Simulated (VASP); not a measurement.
**Energy of CaAlSiH along an even scaling of the cell**

System: CaAlSiH (P3m1, 4 atoms in the cell).
Method: Kohn-Sham DFT of a periodic cell, PBE, VASP PAW PBE potentials, recommended, no spin polarisation (VASP 6.6.1).

The 7 runs differ only in the geometry, by an even scaling of the cell at fixed fractional positions. The structure derives from a Materials Project entry.

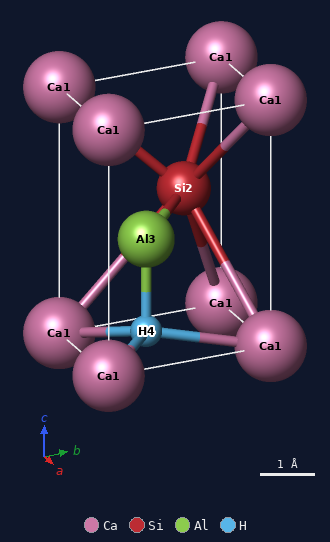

Figure 1. The structure of run 4 (ball-and-stick view of the cell of the calculation, seen slightly off an axis; atoms are numbered from 1 in the order of the input).

### INCAR of run 4
```
SYSTEM = CaAlSiH
ALGO = Normal ; EDIFF = 1E-7
ENCUT = 520 ; GGA = PE
ISIF = 2 ; ISMEAR = -1
LASPH = .True. ; LCHARG = .False.
LREAL = .False. ; LWAVE = .False.
NBANDS = 17 ; NELM = 100
PREC = Accurate ; SIGMA = 0.05
```

### KPOINTS of run 4
```
k-points
0
Gamma
  8 8 6
  0 0 0
```

### POSCAR of run 4
```
CaAlSiH
1.0
    4.1432802295      0.0000000000      0.0000000000
   -2.0716401147      3.5881859337      0.0000000000
    0.0000000000      0.0000000000      4.6982260000
Ca Si Al H
1 1 1 1
Direct
    0.0000000000      0.0000000000      0.9999210000
    0.3333333333      0.6666666667      0.5658920000
    0.6666666667      0.3333333333      0.4571120000
    0.6666666667      0.3333333333      0.0837750000
```

Command:
```bash
cat potpaw_PBE.64/Ca_sv/POTCAR potpaw_PBE.64/Si/POTCAR potpaw_PBE.64/Al/POTCAR potpaw_PBE.64/H/POTCAR > POTCAR
mpirun -np 1 vasp_std > vasp.out
```

Run 2 has the same physical settings and fractional positions; its lattice vectors (Å) are:
```
   4.087283    0.000000    0.000000
  -2.043642    3.539691    0.000000
   0.000000    0.000000    4.634729
```

### Results, with one run withheld

| run | volume per atom (Å³) | free energy per atom, from the lowest run given (meV) | pressure (GPa) | gap on the mesh (eV) |
| --- | --- | --- | --- | --- |
| 1 | 16.414 | 14.43 | 4.52 | 0.34 |
| 2 | 16.763 | ? | ? | ? |
| 3 | 17.113 | 1.59 | 1.37 | 0.36 |
| 4 | 17.462 | 0.00 | 0.01 | 0.37 |
| 5 | 17.811 | 1.23 | −1.22 | 0.38 |
| 6 | 18.160 | 5.01 | −2.33 | 0.39 |
| 7 | 18.510 | 11.10 | −3.34 | 0.39 |

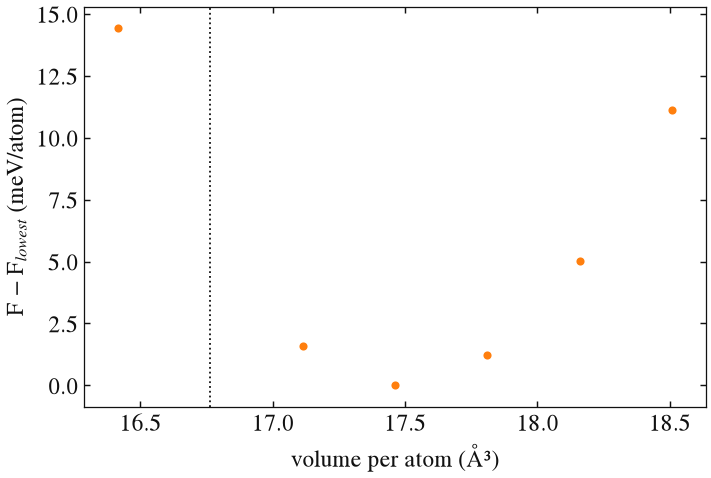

Figure 2. Free energy per atom of the runs given; the dotted line marks run 2.

What should run 2 give?

A cubic polynomial in V^(−2/3) (the Birch–Murnaghan form), fitted to the 6 runs given, misses them by at most 0.01 meV per atom. With x = V^(−2/3) − 0.14804 Å⁻², it reads F = 0.070152 − 314.91 x + 3.5779e+05 x² − 501.93 x³ (meV per atom). At run 2 it gives 6.29 meV per atom, and the run itself gives 6.29. The slope of the fit gives a pressure −dF/dV of 2.92 GPa there, and the run prints 2.87 GPa. The two needn't agree exactly: the fit is approximate, and the printed stress carries an error of its own. The fit has its minimum at 17.478 Å³ per atom, where V d²F/dV² gives 64.3 GPa. Cell shape and fractional positions are held, so this is the stiffness under even scaling; the relaxed bulk modulus wasn't computed. The gap on the mesh goes, without turning, from 0.34 eV in run 1 to 0.39 eV in run 7; run 2 has 0.35 eV. These are gaps of this functional on this mesh, which can miss the band edges; they aren't the measured gap.

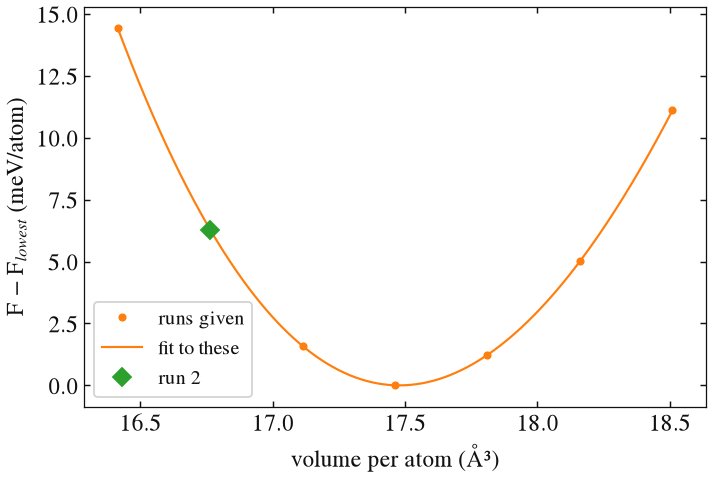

Figure 3. The fit and the withheld run.

### OSZICAR and lines of OUTCAR (run 2)
```
N       E                     dE             d eps       ncg     rms          rms(c)
DAV:   1     0.914790800190E+02    0.91479E+02   -0.79616E+03  1700   0.946E+02
DAV:   2    -0.128724532661E+02   -0.10435E+03   -0.10121E+03  1977   0.225E+02
DAV:   3    -0.163800014732E+02   -0.35075E+01   -0.34788E+01  2671   0.374E+01
DAV:   4    -0.164974152505E+02   -0.11741E+00   -0.11730E+00  2295   0.576E+00
DAV:   5    -0.164996508886E+02   -0.22356E-02   -0.22353E-02  2666   0.785E-01    0.596E+00
DAV:   6    -0.161335058831E+02    0.36615E+00   -0.30678E-01  2183   0.278E+00    0.338E+00
DAV:   7    -0.160314988595E+02    0.10201E+00   -0.36075E-01  2185   0.322E+00    0.684E-01
DAV:   8    -0.160326930226E+02   -0.11942E-02   -0.46367E-02  2133   0.111E+00    0.208E-01
DAV:   9    -0.160330626120E+02   -0.36959E-03   -0.13875E-03  2193   0.230E-01    0.927E-02
DAV:  10    -0.160331753518E+02   -0.11274E-03   -0.29245E-04  2144   0.863E-02    0.249E-02
DAV:  11    -0.160331846996E+02   -0.93478E-05   -0.33239E-05  2151   0.366E-02    0.964E-03
DAV:  12    -0.160331838927E+02    0.80683E-06   -0.71198E-06  2070   0.129E-02    0.334E-03
DAV:  13    -0.160331840527E+02   -0.15996E-06   -0.11205E-06  2068   0.660E-03    0.193E-03
DAV:  14    -0.160331839006E+02    0.15208E-06   -0.25643E-07  1827   0.256E-03    0.542E-04
DAV:  15    -0.160331838750E+02    0.25634E-07   -0.30609E-08   962   0.105E-03
   1 F= -.16033184E+02 E0= -.16033097E+02  d E =-.173259E-03
[... from OUTCAR:]
  free energy    TOTEN  =       -16.03318387 eV
  energy without entropy =      -16.03301062  energy(sigma->0) =      -16.03309725
 E-fermi :   5.3503     XC(G=0):  -9.5494     alpha+bet :-12.1110
  free  energy   TOTEN  =       -16.0331838750 eV
  energy  without entropy=      -16.0330106163  energy(sigma->0) =      -16.03309725
```

Wall time of the runs with 4 atoms in the input: PBE single point, 86 s; PBE equation of state (6 runs), 69 to 97 s each. They ran on one MPI rank of Intel Xeon Platinum 8488C (Sapphire Rapids). Each time covers all that its run computed. The hosts were shared with other jobs, which can slow a run.
